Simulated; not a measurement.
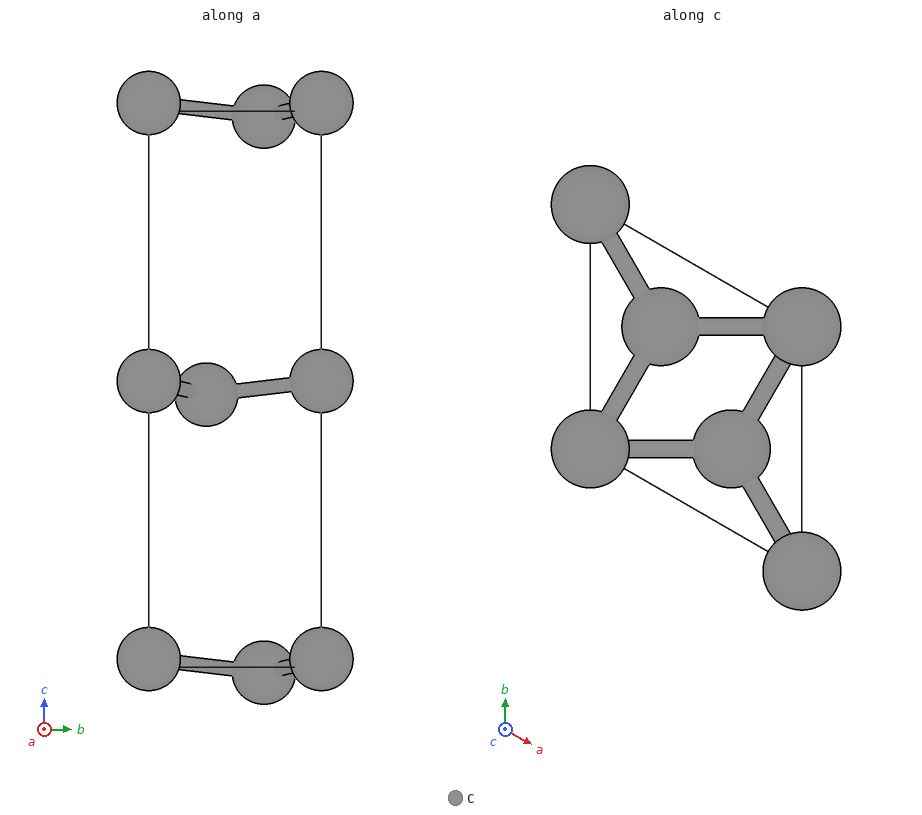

We look at a ball-and-stick model of the crystal along the a axis and along the c axis. The parallelepiped is the conventional unit cell.

C, space group P6_3mc (No. 186), a = 2.57 Å, b = 2.57 Å, c = 7.17 Å, α = 90.00°, β = 90.00°, γ = 120.00°.

Run with an electronic-structure code, DFT PBE, scalar-relativistic, plane waves, PAW and these settings: a cutoff energy of 420 eV, k-points on a 21×21×6 grid, Gaussian smearing of 0.1 eV, no spin polarisation.

### What is the electronic character?

No gap: in this calculation bands cross the Fermi level.

### Give the pressure and its sign.

The computed pressure is -27.1 GPa (stretched: it would shrink). The stress isn't hydrostatic: its largest component is 39.5 GPa in size.

The initial geometry was a structure as deposited in the Crystallography Open Database. The cell was then strained or its atoms displaced on purpose. A calculation with the program used it as input.

At this level of theory the cell isn't at rest (stretched, at -27 GPa and forces up to 2.9 eV/Å), so its distances can differ from those at equilibrium, the more so the softer the solid.

Cost: the PBE single point behind this (4 atoms in its input) took 8.5 s (wall time) on one thread (processor not recorded). Launch command: `dft run input.yaml --threads 1 --pin off --max-ram 1331MiB --backend cpu --events-out ev --progress --plain --runs-dir out`. The program was a development build.
